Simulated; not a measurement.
System: PtS₂, space group P-3m1 (No. 164).

The given structure:
```yaml
crystal:
  lattice:
    - [3.54320, 0.00000, 0.00000]
    - [-1.77160, 3.06850, 0.00000]
    - [0.00000, 0.00000, 5.03880]
  atoms:
    - { symbol: Pt, position: [0.00000, 0.00000, 0.00000] }
    - { symbol: S, position: [0.33333, 0.66667, 0.25000] }
    - { symbol: S, position: [0.66667, 0.33333, 0.75000] }
```

Calculation: one atom of a crystal moved over a plane, all else fixed, by plane-wave density functional theory with PAW datasets, free energies less that of the undisturbed cell. Level: PBE, no spin polarisation.

```
       setting                              value
   wave cutoff                             420 eV
        k mesh                            12×12×8
   occupations                           Gaussian
smearing width                            0.05 eV
       k shift             (0, 0, 0) (mesh steps)
         start                           as given
    moved atom                                  2
   direction 1  (1, 0, 0) (Cartesian unit vector)
   direction 2  (0, 0, 1) (Cartesian unit vector)
```

Predict the map of the energy change over displacement d2 and displacement d1. The grid: displacement d2 −0.3, −0.15, 0, 0.15, 0.3 Å; displacement d1 −0.3, −0.15, 0, 0.15, 0.3 Å.

At the origin the energy is lower than all eight neighbouring grid points, so a minimum lies at or close to the given structure. The energy change is least, 0.00 eV/cell, at displacement d2 of 0 Å and displacement d1 of 0 Å, and largest, 1.22 eV/cell, at displacement d2 of −0.3 Å and displacement d1 of −0.3 Å (and at equivalent points).

Energy change (eV/cell); rows displacement d1 (Å), columns displacement d2 (Å):
|  | −0.3 | −0.15 | 0 | 0.15 | 0.3 |
| --- | --- | --- | --- | --- | --- |
| −0.3 | 1.22 | 0.64 | 0.40 | 0.43 | 0.65 |
| −0.15 | 0.64 | 0.22 | 0.10 | 0.22 | 0.52 |
| 0 | 0.45 | 0.08 | 0.00 | 0.16 | 0.48 |
| 0.15 | 0.64 | 0.22 | 0.10 | 0.22 | 0.52 |
| 0.3 | 1.22 | 0.64 | 0.40 | 0.43 | 0.65 |

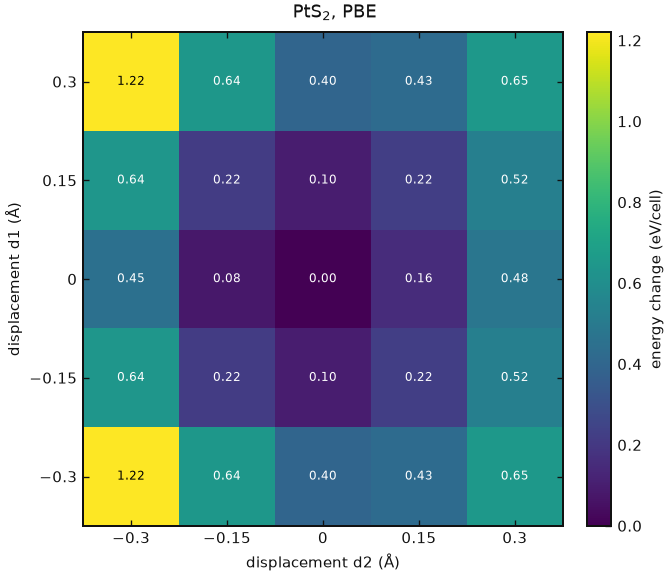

Caveats: gap closes along the scan on a mesh chosen for the insulator; reference crystal is not relaxed.

Cost: 15 of the runs behind this (PBE single point; inputs of 3 atoms) took 4.3 to 50 s of wall time each (median 30 s), on one thread of Intel Xeon 6975P-C (Granite Rapids) or virtual AMD Turin (Zen 5). Launch command: `dft run input.yaml --threads 1 --pin off --max-ram 2560MiB --backend cpu --events-out ev --progress --plain --runs-dir out`. The hosts were shared, so the times are rough. The program was a development build.
